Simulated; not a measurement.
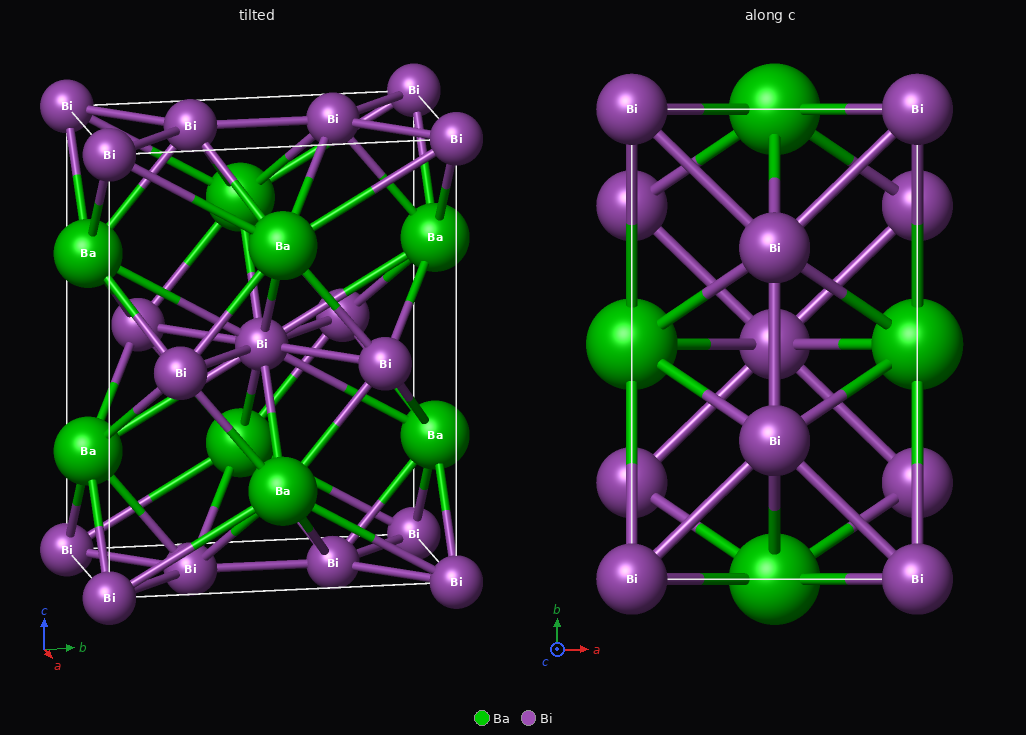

A ball-and-stick picture of a crystal structure, seen slightly off an axis and along the c axis. One conventional unit cell is framed, with atoms on its boundary repeated. Cell: a = 4.85 Å, b = 7.98 Å, c = 10.27 Å, α = 90.00°, β = 90.00°, γ = 90.00°.

The structure comes from a measured structure from the Crystallography Open Database. Earlier steps of the study may have refined or changed the cell and positions. The program was used for an electronic-structure calculation on it.

Question: What structure is drawn here?

Answer: The structure is one of Ba2Bi3. It is body-centred orthorhombic, space group Immm (No. 71). Counting shared atoms by their share gives 4 Ba, 6 Bi, or 10 atoms.

Results below were computed with DFT PBE, scalar-relativistic, plane waves, PAW; the settings were plane-wave cutoff 420 eV, k-points about 0.15 Å⁻¹ apart, Gaussian smearing of 0.1 eV, no spin polarisation.

Question: Is the electronic structure metallic or gapped?

Answer: A metal: bands cross the Fermi level.

Question: How are the electrons shared out in a Bader analysis?

Answer: Ba +1.19 e; Bi -0.92 to -0.53 e.

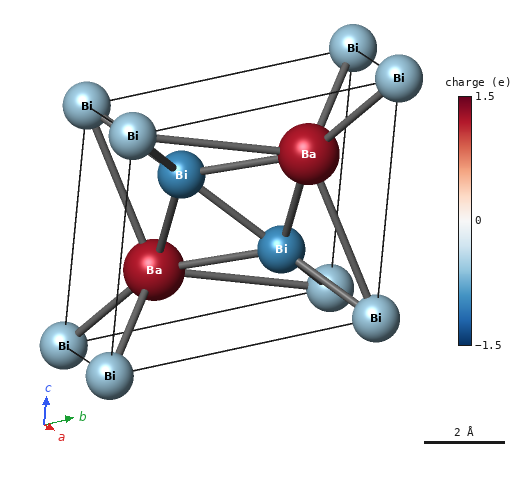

The atoms coloured by those charges. The run's cell of 5 atoms is drawn in a reduced setting, so axes and origin can differ from the first picture.

Question: Do the forces and the stress vanish for this geometry?

Answer: Yes. All forces vanish to within 0.01 eV/Å. The pressure is 0.0 GPa, close to zero.

The PBE single point behind this (5 atoms in its input) took 13 min of wall time on one thread of Intel Xeon at 2.5 GHz (Skylake/Cascade Lake), with a peak memory of 1.7 GiB. Command: `dft run input.yaml --threads 1 --pin off --max-ram 2560MiB --backend cpu --events-out ev --progress --plain --runs-dir out`. The host was shared with other jobs. The program was a development build.
